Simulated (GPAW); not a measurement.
# Ni (Fm-3m) in GPAW: further runs

One crystal, Ni, is run at these levels: LDA, vdW-DF-cx; tasks: band structure, equation of state.

Program: GPAW 26.7.0. These are calculated values, not measurements. Logs are shortened: lines on timing, memory, paths and dates and some standing lists are left out, and cuts for length are marked. The log counts tension as positive stress, the text compression.

### 1 Starting point

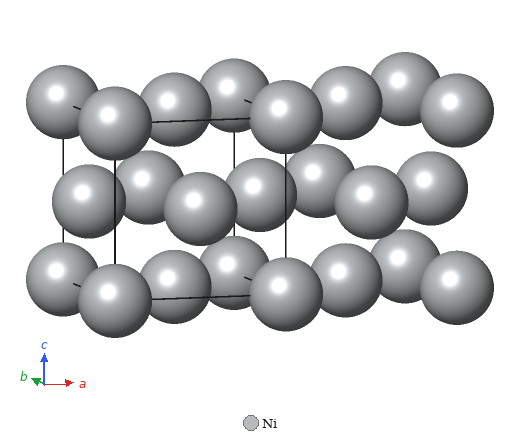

The structure, seen slightly off an axis (nickel light grey).

### 2 Band structure, LDA, collinear spin, ferromagnetic start

Contents of run.py:

```python
from ase.dft.bandgap import bandgap
from ase.io import read, write
from ase.units import GPa
from gpaw import GPAW, PW

atoms = read('POSCAR')
atoms.set_initial_magnetic_moments([1.0])

calc = GPAW(mode=PW(600),
            xc='LDA',
            kpts={'size': (11, 11, 11), 'gamma': True},
            occupations={'name': 'fermi-dirac', 'width': 0.05},
            nbands=17,
            convergence={'density': 1e-05, 'energy': 1e-05},
            maxiter=150,
            txt='gpaw.txt')
atoms.calc = calc
energy = atoms.get_potential_energy()
forces = atoms.get_forces()
stress = atoms.get_stress()
calc.write('gs.gpw')
write('result.traj', atoms)
print(f'Energy: {energy:.6f} eV')
print('Forces (eV/A):')
print(forces.round(4))
print('Stress (GPa):', (stress / GPa).round(3))
print('Moments:', calc.get_magnetic_moments().round(3))
print('Fermi level:', round(calc.get_fermi_level(), 4), 'eV')
print(f'Gap: {bandgap(calc)[0]:.4f} eV, direct: {bandgap(calc, direct=True)[0]:.4f} eV')

path = atoms.cell.bandpath('GXWKGLUWLK,UX', npoints=80, eps=1e-4)
bs_calc = calc.fixed_density(kpts=path, symmetry='off', nbands=25,
                             convergence={'bands': 'CBM+6.0', 'eigenstates': 1e-6}, txt='bands.txt')
bs = bs_calc.band_structure()
bs.write('bs.json')
print(f'Gap on the path: {bandgap(bs_calc)[0]:.4f} eV')
```

Contents of POSCAR:

```
Ni
1.0
    0.0000000000      1.7375729330      1.7375729330
    1.7375729330      0.0000000000      1.7375729330
    1.7375729330      1.7375729330      0.0000000000
Ni
1
Direct
    0.0000000000      0.0000000000      0.0000000000
```

Potentials or basis: the program's PAW data sets (release 1.2.1) made for this functional, pw.

Launch:

```console
OMP_NUM_THREADS=1 python run.py
```

gpaw.txt:

```text
__  _  _
 | _ |_)|_||  |
 |__||  | ||/\| - 26.7.0

Input parameters:
  mode=PW(ecut=600.0),
  convergence={'density': 1e-05, 'energy': 1e-05},
  kpts=MonkhorstPack(size=(11, 11, 11), gamma=True),
  maxiter=150,
  nbands=17,
  occupations=Occupations(name='fermi-dirac', width=0.05),
  xc=XC(name='LDA')

Diagonalizing LCAO Hamiltonian
Converting LCAO to pw mode

       Ni

Atoms  # Å, Bohr magnetons
|   | symbol |        x |        y |        z |    initial magnetic moments |
|---|--------|----------|----------|----------|-----------------------------|
| 0 |     Ni | 0.000000 | 0.000000 | 0.000000 | ( 0.0000,  0.0000,  1.0000) |

Unit cell  # Å
| periodic |        x |        y |        z |  lengths |    angles |
|----------|----------|----------|----------|----------|-----------|
|      yes | 0.000000 | 1.737573 | 1.737573 | 2.457299 | 60.000000 |
|      yes | 1.737573 | 0.000000 | 1.737573 | 2.457299 | 60.000000 |
|      yes | 1.737573 | 1.737573 | 0.000000 | 2.457299 | 60.000000 |

Number of symmetries: 48
Symmetry operations  # r_c * U_cc + t_c -> r_c
|    | kind |            matrix            |
|----|------|------------------------------|
|  0 |  σ   |  1, 0, 0,  1, 0,-1,  1,-1, 0 |
|  1 |  C2  |  1, 0, 0,  1,-1, 0,  1, 0,-1 |
|  2 |  E   |  1, 0, 0,  0, 1, 0,  0, 0, 1 |
|  3 |  σ   |  1, 0, 0,  0, 0, 1,  0, 1, 0 |
|  4 |  C4  |  1, 0,-1,  1, 0, 0,  1,-1, 0 |
|  5 |  S6  |  1, 0,-1,  1,-1, 0,  1, 0, 0 |
|  6 |  σ   |  1, 0,-1,  0, 1,-1,  0, 0,-1 |
|  7 |  C3  |  1, 0,-1,  0, 0,-1,  0, 1,-1 |
|  8 |  S6  |  1,-1, 0,  1, 0, 0,  1, 0,-1 |
|  9 |  C4  |  1,-1, 0,  1, 0,-1,  1, 0, 0 |
| 10 |  C3  |  1,-1, 0,  0,-1, 1,  0,-1, 0 |
| 11 |  σ   |  1,-1, 0,  0,-1, 0,  0,-1, 1 |
| 12 |  σ   |  0, 1, 0,  1, 0, 0,  0, 0, 1 |
| 13 |  C4  |  0, 1, 0,  0, 1,-1, -1, 1, 0 |
| 14 |  C3  |  0, 1, 0,  0, 0, 1,  1, 0, 0 |
| 15 |  S6  |  0, 1, 0, -1, 1, 0,  0, 1,-1 |
| 16 |  C2  |  0, 1,-1,  1, 0,-1,  0, 0,-1 |
| 17 |  σ   |  0, 1,-1,  0, 1, 0, -1, 1, 0 |
| 18 |  S4  |  0, 1,-1,  0, 0,-1,  1, 0,-1 |
| 19 |  C4  |  0, 1,-1, -1, 1, 0,  0, 1, 0 |
| 20 |  C3  |  0, 0, 1,  1, 0, 0,  0, 1, 0 |
| 21 |  σ   |  0, 0, 1,  0, 1, 0,  1, 0, 0 |
| 22 |  S6  |  0, 0, 1,  0,-1, 1, -1, 0, 1 |
| 23 |  C4  |  0, 0, 1, -1, 0, 1,  0,-1, 1 |
| 24 |  S4  |  0, 0,-1,  1, 0,-1,  0, 1,-1 |
| 25 |  C3  |  0, 0,-1,  0, 1,-1,  1, 0,-1 |
| 26 |  C2  |  0, 0,-1,  0,-1, 0, -1, 0, 0 |
| 27 |  S6  |  0, 0,-1, -1, 0, 0,  0,-1, 0 |
| 28 |  S4  |  0,-1, 1,  1,-1, 0,  0,-1, 0 |
| 29 |  C4  |  0,-1, 1,  0, 0, 1, -1, 0, 1 |
| 30 |  C2  |  0,-1, 1,  0,-1, 0,  1,-1, 0 |
| 31 |  σ   |  0,-1, 1, -1, 0, 1,  0, 0, 1 |
| 32 |  C3  |  0,-1, 0,  1,-1, 0,  0,-1, 1 |
| 33 |  S6  |  0,-1, 0,  0, 0,-1, -1, 0, 0 |
| 34 |  S4  |  0,-1, 0,  0,-1, 1,  1,-1, 0 |
| 35 |  C2  |  0,-1, 0, -1, 0, 0,  0, 0,-1 |
| 36 |  C2  | -1, 1, 0,  0, 1, 0,  0, 1,-1 |
| 37 |  S6  | -1, 1, 0,  0, 1,-1,  0, 1, 0 |
| 38 |  S4  | -1, 1, 0, -1, 0, 1, -1, 0, 0 |
| 39 |  C3  | -1, 1, 0, -1, 0, 0, -1, 0, 1 |
| 40 |  S6  | -1, 0, 1,  0, 0, 1,  0,-1, 1 |
| 41 |  C2  | -1, 0, 1,  0,-1, 1,  0, 0, 1 |
| 42 |  C3  | -1, 0, 1, -1, 1, 0, -1, 0, 0 |
| 43 |  S4  | -1, 0, 1, -1, 0, 0, -1, 1, 0 |
| 44 |  C2  | -1, 0, 0,  0, 0,-1,  0,-1, 0 |
| 45 |  i   | -1, 0, 0,  0,-1, 0,  0, 0,-1 |
| 46 |  σ   | -1, 0, 0, -1, 1, 0, -1, 0, 1 |
| 47 |  C2  | -1, 0, 0, -1, 0, 1, -1, 1, 0 |

BZ-sampling:
  Number of BZ points: 1331
  Number of IBZ points: 56

  Monkhorst-Pack size: [11, 11, 11]
  Monkhorst-Pack shift: [0, 0, 0]

K-points  # in reciprocal-cell coordinates
|     |                                coordinates |     weight |
|-----|--------------------------------------------|------------|
|   0 | (  0.00000000,   0.00000000,   0.00000000) | 0.00075131 |
|   1 | (  0.09090909,   0.09090909,   0.00000000) | 0.00450789 |
|   2 | (  0.09090909,   0.09090909,   0.09090909) | 0.00601052 |
|   3 | (  0.18181818,   0.09090909,   0.09090909) | 0.00901578 |
|   4 | (  0.18181818,   0.18181818,   0.00000000) | 0.00450789 |
|   5 | (  0.18181818,   0.18181818,   0.09090909) | 0.01803156 |
|   6 | (  0.18181818,   0.18181818,   0.18181818) | 0.00601052 |
|   7 | (  0.27272727,   0.18181818,   0.09090909) | 0.01803156 |
|   8 | (  0.27272727,   0.18181818,   0.18181818) | 0.01803156 |
|   9 | (  0.27272727,   0.27272727,   0.00000000) | 0.00450789 |
| ... |                                            |            |
|  55 | (  0.45454545,   0.45454545,   0.45454545) | 0.00601052 |

Plane wave coefficients: 360
Cutoff: 600.0 eV

Spin-components: 2 (collinear spins)
Bands:           17
Projectors:      6
Spin-degeneracy: 1
Datatype:        complex128

Parallelization:
  kpt:    1
  domain: 1
  band:   1

Density:
  Valence electrons: 16.0
  Components: 2
  Grid points: [14 14 14]
  Charge: 0.0  # |e|

Potential:
  Grid points: [14 14 14]

species:
  Ni:
    name:    Nickel
    Z:       28.0
    valence: 16
    core:    12
    charge:  0.0  # [|e|]
    compensation charges:
      type: gauss
      rc: 0.36  # [Å]
      lmax: 2
    cutoffs:
      filter: 2.14  # [Å]
      core: 1.98  # [Å]
    projectors
    | kind |    occ | energy [eV] | rcut [Å] |
    |------|--------|-------------|----------|
    |   4s |  2.000 |      -5.858 |    1.164 |
    |   3p |  6.000 |     -71.266 |    1.207 |
    |   4p |  0.000 |      -1.338 |    1.207 |
    |   3d |  8.000 |      -9.141 |    1.138 |
    |    s |        |      21.353 |    1.164 |
    |    d |        |      18.071 |    1.138 |

    Using partial waves for Ni as LCAO basis

Reference energy: -41300.595870  # eV

eigensolver:
  PPCG
  Converge bands: occupied
  niter=2

density mixing:
  MSR1-Mixer
  Pratt-step length: 0.05
  Maximum mixing coefficient: 0.75
  Old densities: 10
  SVD Regularization: 0.005
  Good broyden scale: 1.0
  Trust region scale: 1.0
  Backstep threshold: 4.0
  History deletion threshold: 6.0
  Fourier metric: weight=20.0, sigma=0.015

occupation numbers:
  Fermi-Dirac:
    width: 0.0500  # eV

poisson solver:
  ecut: 4800.0  # eV

xc functional:
  name: None

convergence criteria:
- Maximum integral of absolute [dens]ity change: 1e-05 electrons / valence electron
- Maximum [total energy] change in last 3 cyles: 1e-05 eV / valence electron
- Maximum integral of absolute [eigenst]ate change: 4e-08 eV^2 / valence electron
maximum number of iterations: 150

SCF iterations
|iter     | |      energy | eigst |  dens |  magmom |
|---------|-|-------------|-------|-------|---------|
|iter:   1| |   -8.322333 | +0.00 |       |  +1.0008|
|iter:   2| |   -8.331568 | -3.05 | -1.46 |  +0.9824|
|iter:   3| |   -8.420971 | -2.87 | -1.48 |  +0.6933|
|iter:   4| |   -8.431182 | -3.22 | -1.92 |  +0.5077|
|iter:   5| |   -8.426462 | -3.93 | -1.93 |  +0.5679|
|iter:   6| |   -8.426501 | -6.01 | -3.07 |  +0.5702|
|iter:   7| |   -8.426511c| -6.37 | -3.32 |  +0.5705|
|iter:   8| |   -8.426509c| -8.94c| -4.01 |  +0.5710|
|iter:   9| |   -8.426509c| -7.89c| -4.54 |  +0.5712|
|iter:  10| |   -8.426509c| -9.45c| -5.45c|  +0.5712|

Converged in 10 steps
Energy contributions relative to reference atoms: (reference = -41300.595870)

Energy contributions:
  Kinetic:           5.149994
  Coulomb:          -3.238348
  Zero:              0.046359
  External:          0.000000
  Xc:              -10.377973
  Entropy:          -0.013083
  Spinorbit:         0.000000
  ----------------------------
  Free energy:      -8.433050
  Extrapolated:     -8.426509

dipole moment: (-7.167745, -7.167745, -7.167745)  # |e|*Ang

Total magnetic moment: (0.000000, 0.000000, 0.571223)

Local magnetic moments
|        x |        y |        z |
|----------|----------|----------|
| 0.000000 | 0.000000 | 0.598525 |  # Ni   0

Fermi level: 8.571
Eigenvalues  # (at kpt = [0.000, 0.000, 0.000])
| band index |      eig [eV] | occ [0-1] |      eig [eV] | occ [0-1] |
|------------|---------------|-----------|---------------|-----------|
|          0 |       -54.961 |     1.000 |       -54.249 |     1.000 |
|          1 |       -54.961 |     1.000 |       -54.249 |     1.000 |
|          2 |       -54.961 |     1.000 |       -54.249 |     1.000 |
|          3 |        -0.868 |     1.000 |        -0.845 |     1.000 |
|          4 |         6.063 |     1.000 |         6.679 |     1.000 |
|          5 |         6.063 |     1.000 |         6.679 |     1.000 |
[... 9 lines left out ...]
|         15 |        39.146 |     0.000 |        39.319 |     0.000 |
|         16 |        42.683 |     0.000 |        42.621 |     0.000 |

No gap
No difference between direct/indirect transitions

Forces  # eV/Ang
|       x |       y |       z |
|---------|---------|---------|
| 0.00000 | 0.00000 | 0.00000 |  # Ni   0

Stress tensor  # eV/Ang^3
|         x |         y |         z |
|-----------|-----------|-----------|
|  0.053294 |  0.000000 | -0.000000 |
|  0.000000 |  0.053294 | -0.000000 |
| -0.000000 | -0.000000 |  0.053294 |

# Writing to gs.gpw (mode='')
```

Wall time 25 s (1 thread of Arm Neoverse V1, shared host); peak memory 0.18 GiB.

Results:

```yaml
Free_energy: -8.4331 eV
Pressure: -8.5 GPa
Band_gap_along_the_path: none (metal or under the smearing width)
Net_moment: 0.57 μB per cell
Site_moments: Ni +0.60 μB
```

Levels at the corners of the path, in eV from the Fermi level:
Spin up:
```tsv
point	band 4	band 5	band 6	band 7	band 8	band 9	band 10
Γ	-9.44	-2.51	-2.51	-2.51	-1.27	-1.27	24.01
X	-4.92	-4.40	-0.48	-0.33	-0.33	2.27	9.60
W	-4.00	-3.22	-3.22	-1.35	-0.33	7.90	7.90
K	-4.20	-3.92	-2.20	-1.10	-0.62	5.84	7.46
Γ	-9.44	-2.51	-2.51	-2.51	-1.27	-1.27	24.01
L	-5.10	-2.52	-2.52	-0.53	-0.51	-0.51	5.98
U	-4.20	-3.92	-2.20	-1.10	-0.62	5.84	7.46
W	-4.00	-3.22	-3.22	-1.35	-0.33	7.90	7.90
L	-5.10	-2.52	-2.52	-0.53	-0.51	-0.51	5.98
K	-4.20	-3.92	-2.20	-1.10	-0.62	5.84	7.46
U	-4.20	-3.92	-2.20	-1.10	-0.62	5.84	7.46
X	-4.92	-4.40	-0.48	-0.33	-0.33	2.27	9.60
```
Spin down:
```tsv
point	band 4	band 5	band 6	band 7	band 8	band 9	band 10
Γ	-9.42	-1.89	-1.89	-1.89	-0.69	-0.69	23.95
X	-4.58	-3.90	0.12	0.38	0.38	2.30	9.89
W	-3.62	-2.72	-2.72	-0.80	0.38	8.11	8.11
K	-3.80	-3.46	-1.69	-0.53	0.08	6.08	7.68
Γ	-9.42	-1.89	-1.89	-1.89	-0.69	-0.69	23.95
L	-4.73	-1.96	-1.96	-0.52	0.16	0.16	6.37
U	-3.80	-3.46	-1.69	-0.53	0.08	6.08	7.68
W	-3.62	-2.72	-2.72	-0.80	0.38	8.11	8.11
L	-4.73	-1.96	-1.96	-0.52	0.16	0.16	6.37
K	-3.80	-3.46	-1.69	-0.53	0.08	6.08	7.68
U	-3.80	-3.46	-1.69	-0.53	0.08	6.08	7.68
X	-4.58	-3.90	0.12	0.38	0.38	2.30	9.89
```

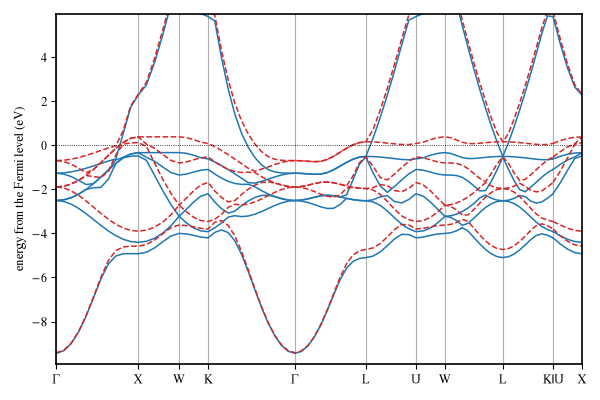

Bands along the path; spin up solid blue, spin down dashed red. Deeper bands lie below the picture.

Caveat: the stock nickel data set gives pressures a few GPa off other programs.

### 3 Equation of state, vdW-DF-cx, collinear spin, ferromagnetic start

Contents of run.py:

```python
from ase.eos import EquationOfState
from ase.io import Trajectory
from ase.spacegroup import crystal
from ase.units import GPa
from gpaw import GPAW, PW

# Ni 4a
atoms = crystal(['Ni'],
                basis=[[0.0, 0.0, 0.0]],
                spacegroup=225, setting=1,  # Fm-3m
                cellpar=[3.47514587, 3.47514587, 3.47514587, 90.0, 90.0, 90.0],
                primitive_cell=True)
atoms.set_initial_magnetic_moments([1.0])

traj = Trajectory('eos.traj', 'w')
volumes, energies = [], []
for x in [0.94, 0.96, 0.98, 1.0, 1.02, 1.04, 1.06]:
    a = atoms.copy()
    a.set_cell(atoms.cell * x**(1 / 3), scale_atoms=True)
    calc = GPAW(mode=PW(600),
                xc={'name': 'vdW-DF-cx', 'backend': 'libvdwxc'},
                kpts={'size': (11, 11, 11), 'gamma': True},
                occupations={'name': 'fermi-dirac', 'width': 0.05},
                nbands=17,
                convergence={'density': 1e-05, 'energy': 1e-05},
                maxiter=150,
                txt=f'eos-{x:.2f}.txt')
    a.calc = calc
    energies.append(a.get_potential_energy(force_consistent=True))
    volumes.append(a.get_volume())
    calc.write(f'eos-{x:.2f}.gpw')
    traj.write(a)
    print(f'{x:.2f} {volumes[-1]:10.4f} A^3 {energies[-1]:14.6f} eV', flush=True)

v0, e0, B = EquationOfState(volumes, energies, eos='birchmurnaghan').fit()
print(f'V0 = {v0:.4f} A^3, E0 = {e0:.6f} eV, B0 = {B / GPa:.2f} GPa')
```

Potentials or basis: GPAW PAW data sets (gpaw-data 1.2.1), pw.

Launch:

```console
OMP_NUM_THREADS=1 python run.py
```

Run time: 1.9 min. Hardware: 1 thread of Arm Neoverse V1, shared host; peak memory 0.23 GiB.

It converged, with:

```yaml
Equilibrium_volume: 10.98 Å³/atom
Bulk_modulus: 206 GPa
Pressure_derivative_of_the_bulk_modulus: 4.9
```

Energy against volume, from the lowest point:
| volume (Å³/atom) | energy (meV/atom) |
| --- | --- |
| 9.862 | 89.35 |
| 10.072 | 56.40 |
| 10.282 | 31.85 |
| 10.492 | 14.80 |
| 10.702 | 4.45 |
| 10.912 | 0.00 |
| 11.122 | 0.98 |

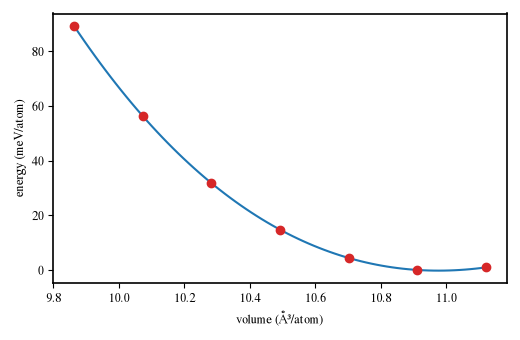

Energy against volume with the fitted curve.

Caveat: the PAW data sets were made with another functional, which shifts forces and pressure a little.

### 4 Equation of state, LDA, collinear spin, ferromagnetic start

Contents of run.py:

```python
from ase.eos import EquationOfState
from ase.io import Trajectory, read
from ase.units import GPa
from gpaw import GPAW, PW, setup_paths

setup_paths.insert(0, '.')

atoms = read('Ni.xyz')
atoms.set_initial_magnetic_moments([1.0])

traj = Trajectory('eos.traj', 'w')
volumes, energies = [], []
for x in [0.94, 0.96, 0.98, 1.0, 1.02, 1.04, 1.06]:
    a = atoms.copy()
    a.set_cell(atoms.cell * x**(1 / 3), scale_atoms=True)
    calc = GPAW(mode=PW(600),
                xc='LDA',
                kpts={'size': (11, 11, 11), 'gamma': True},
                occupations={'name': 'fermi-dirac', 'width': 0.05},
                nbands=17,
                convergence={'density': 1e-05, 'energy': 1e-05},
                maxiter=150,
                txt=f'eos-{x:.2f}.txt')
    a.calc = calc
    energies.append(a.get_potential_energy(force_consistent=True))
    volumes.append(a.get_volume())
    p = -a.get_stress()[:3].mean() / GPa
    calc.write(f'eos-{x:.2f}.gpw')
    traj.write(a)
    print(f'{x:.2f} {volumes[-1]:10.4f} A^3 {energies[-1]:14.6f} eV {p:9.3f} GPa', flush=True)

v0, e0, B = EquationOfState(volumes, energies, eos='birchmurnaghan').fit()
print(f'V0 = {v0:.4f} A^3, E0 = {e0:.6f} eV, B0 = {B / GPa:.2f} GPa')
```

Contents of Ni.xyz:

```xyz
1
Lattice="0.0000000000 1.7375729330 1.7375729330 1.7375729330 0.0000000000 1.7375729330 1.7375729330 1.7375729330 0.0000000000" Properties=species:S:1:pos:R:3 pbc="T T T"
Ni     0.0000000000      0.0000000000      0.0000000000
```

Potentials or basis: PAW data sets generated in the run's folder for this functional, pw.

Launch:

```console
gpaw-setup -f LDA Ni
OMP_NUM_THREADS=1 python run.py
```

It took 1.8 min on 1 thread of Arm Neoverse V1, shared host; peak memory 0.2 GiB.

Results (log left out):

* Equilibrium volume: 10.12 Å³/atom
* Bulk modulus: 259 GPa
* Pressure derivative of the bulk modulus: 4.9

Energy against volume, from the lowest point:
```tsv
volume (Å³/atom)	energy (meV/atom)
9.862	5.50
10.072	0.00
10.282	1.74
10.492	9.91
10.702	23.77
10.912	42.65
11.122	65.97
```

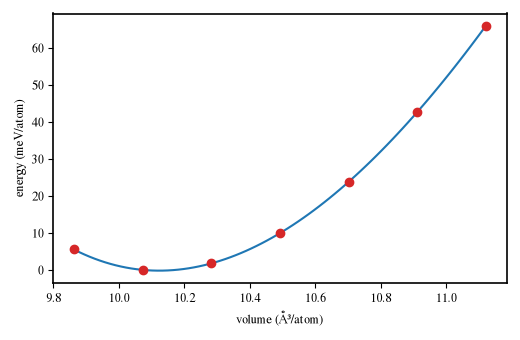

Energy against volume with the fitted curve.

LDA usually gives volumes a few per cent too small. Zero-point motion and thermal expansion aren't in these numbers.

### 5 The runs side by side

| task | level | potentials or basis | band path | band points | V0 (Å³/atom) | B0 (GPa) |
| --- | --- | --- | --- | --- | --- | --- |
| band structure | LDA | the program's PAW data sets (release 1.2.1) made for this functional, pw | GXWKGLUWLK,UX | 80 | - | - |
| equation of state | vdW-DF-cx | GPAW PAW data sets (gpaw-data 1.2.1), pw | - | - | 10.98 | 206 |
| equation of state | LDA | PAW data sets generated in the run's folder for this functional, pw | - | - | 10.12 | 259 |

Alike in all rows: spin collinear, ferromagnetic start; cell as given; k mesh 11 × 11 × 11; cutoff (eV) 600; smearing fermi-dirac 0.05 eV.

Caveats: the stock nickel data set gives pressures a few GPa off other programs (some runs); the PAW data sets were made with another functional, which shifts forces and pressure a little (some runs).

Total energies depend on the potentials used, so only differences within one code and one set of settings carry meaning.
